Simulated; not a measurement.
**Li3VO4: density, localisation and related maps**

Input file:

```
crystal:
  lattice:
    - [6.2876148342, 0.0, 0.0]
    - [0.0, 5.4180577198, 0.0]
    - [0.0, 0.0, 4.9220603606]
  atoms:
    - { symbol: Li, position: [0.5, 0.8334489743, 0.9893588618] }
    - { symbol: Li, position: [0.0, 0.1665510257, 0.4893588618] }
    - { symbol: Li, position: [0.2474424221, 0.3318030522, 0.9898130919] }
    - { symbol: Li, position: [0.2525575779, 0.6681969478, 0.4898130919] }
    - { symbol: Li, position: [0.7525575779, 0.3318030522, 0.9898130919] }
    - { symbol: Li, position: [0.7474424221, 0.6681969478, 0.4898130919] }
    - { symbol: V, position: [0.0, 0.8300981358, -0.001068752] }
    - { symbol: V, position: [0.5, 0.1699018642, 0.498931248] }
    - { symbol: O, position: [0.5, 0.172672351, 0.8463022952] }
    - { symbol: O, position: [0.0, 0.827327649, 0.3463022952] }
    - { symbol: O, position: [0.2247883996, 0.6801170902, 0.8895103797] }
    - { symbol: O, position: [0.2752116004, 0.3198829098, 0.3895103797] }
    - { symbol: O, position: [0.7752116004, 0.6801170902, 0.8895103797] }
    - { symbol: O, position: [0.7247883996, 0.3198829098, 0.3895103797] }
    - { symbol: O, position: [0.0, 0.1310165365, 0.8909606519] }
    - { symbol: O, position: [0.5, 0.8689834635, 0.3909606519] }
basis:
  ecutwfc: 420
kpoints:
  mp_grid: { grid: [4, 4, 6] }
hamiltonian:
  xc: pbesol
scf:
  occupations: { method: fixed }
output:
  forces: true
  stress: true
  eigenvalues: true
  write_density: true
  write_potential: true
  elf: true
  volumetric_format: npy
relax:
  adjacent_minimum: "off"
  f_tol: 0.001
  max_steps: 60
  cell: { stress_tol: 0.01 }
```

Launched as:

```sh
dft run input.yaml --threads 8 --pin off --max-ram 22528MiB --backend cpu --events-out ev --progress --plain --runs-dir out
```

Below, planes, directions and counts refer to the conventional cell (a = 6.29 Å, b = 5.42 Å, c = 4.92 Å, α = 90.00°, β = 90.00°, γ = 90.00°).

The fields are those of the run's last geometry, not of the input's.

Space group Pmn2₁; computed without spin polarisation.

Level of theory: DFT PBEsol, scalar-relativistic, plane waves, PAW.

The density is the valence pseudo-density of a PAW calculation; it isn't the true density close to the nuclei.

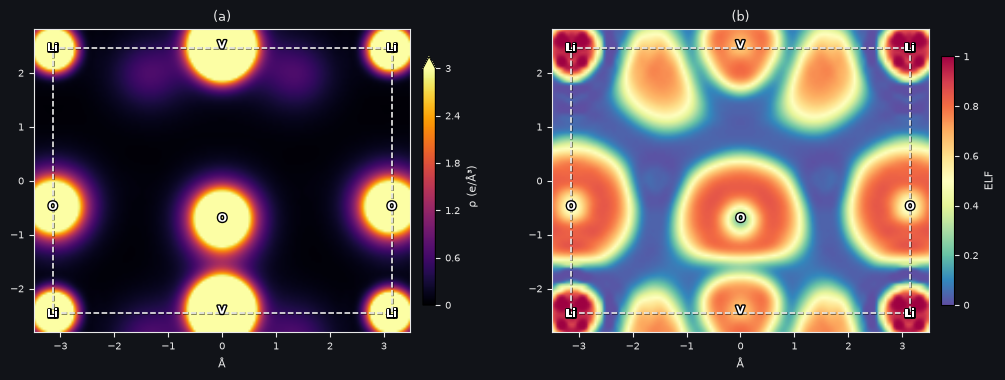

Figure 1. (a) valence electron density; (b) electron localisation function on the (010) plane of the conventional cell.

**Describe what can be read from this map.**

The plane passes through Li, V and O nuclei.
Atoms just off the plane (Li, 0.9 Å away and O, 0.8 Å away) can leave unmarked features too.
V–O (1.71 Å): ρ is about 1.4 e/Å³ halfway; the ELF peaks at about 0.80 in the valence shell of O, 0.5 Å from its nucleus, and is about 0.30 at the midpoint.
Li–O (1.99 Å): the density is about 0.34 e/Å³ at the midpoint; the ELF peaks at about 0.85 in the valence shell of O, 0.7 Å from its nucleus, and falls to about 0 next to Li; an ionic contact with no shared pair.
Between the atoms the lowest density in this plane is 0.03 e/Å³.
The features right at Li and V lie inside the PAW spheres, where the map follows smoothed inner orbitals and isn't to be read closely.

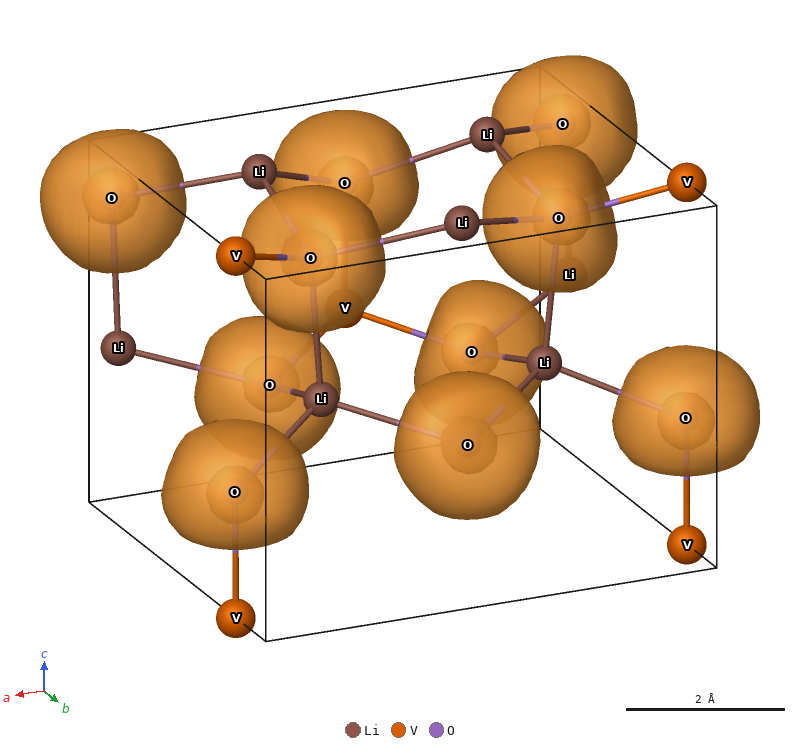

Figure 2. Isosurface of the electron localisation function at 0.7 (orange), seen at an oblique angle. Core shells and regions of very low density are left out. Sticks mark near contacts.

**Where are the electrons localised?**

The ELF exceeds this value in eight regions wrapped around O (the valence shell of each), counted in one cell of 16 atoms. Regions shared between cells count once.


 Li–O (1.94 Å): the ELF peaks at about 0.85 in the valence shell of O, 0.6 Å from its nucleus, and falls to about 0 next to Li: an ionic contact with no shared pair.

**Does the calculation make it a metal, or give it a gap?**

It is gapped, with a Kohn–Sham gap of 4.1 eV at the computed k-points (the band edges may lie off the mesh, which would make the gap smaller).

Cost: the PBEsol cell relaxation behind this (16 atoms in its input) took 6.2 s (wall time) on 8 threads of AMD EPYC 9R45 (Zen 5), with a peak memory of 1 GiB. The host was shared, so the time is rough. The program was a development build.
